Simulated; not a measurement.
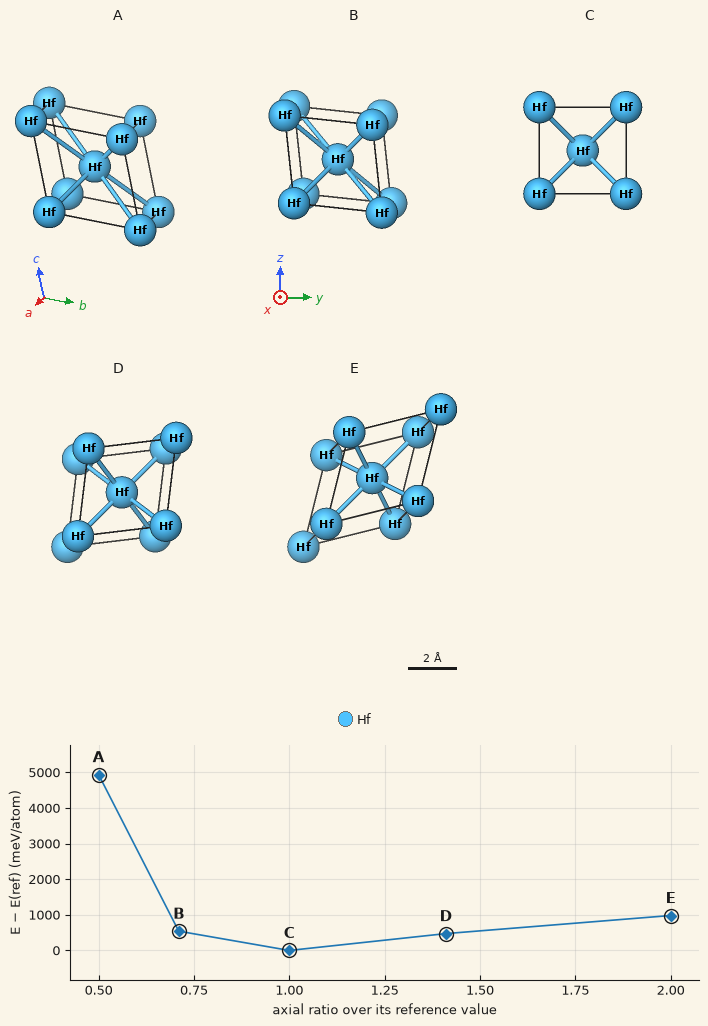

A scan of a crystal of Hf (Im-3m): the ratio of the cell's length along [111] to its lengths across, counted as 1 for the reference, is changed at fixed volume (a trigonal path), with the atoms kept at their fractional coordinates. x, y and z are the Cartesian axes of the input. The lettered frames are marked on the plot. Style: ball-and-stick. Shown: the conventional cell (2 times the calculation's cell), along the a axis. Lengths and directions refer to the drawn axes.

All numbers below come from DFT r2SCAN, scalar-relativistic, plane waves, PAW. (plane-wave cutoff 500 eV; k-point mesh 20 × 20 × 20; occupations gaussian; smearing width 0.15 eV; no spin polarisation). Energies (free energies at the smearing named) are counted from the cell as listed in its source, which wasn't relaxed.

Q: Describe the profile.

A: The lowest computed point lies at the relative ratio 1.00 (0 meV/atom). The unrelaxed reference is under a pressure of −5.4 GPa. The distortion takes the space group from Im-3m to R-3m, except for Pm-3m at 2.00. At the relative ratio 2.00 the cell of the drawing goes a 3.610 → 4.052 Å, b 3.610 → 4.052 Å, c 3.610 → 4.052 Å, α 90.0° → 60.0°, β 90.0° → 60.0°, γ 90.0° → 60.0°.

Cost: 5 of the runs behind this (r2SCAN single point) took 8 to 38 s of wall time each (median 23 s), on one thread of Arm Neoverse V1 (where recorded). Some hosts were shared with other jobs. The program was a development build.
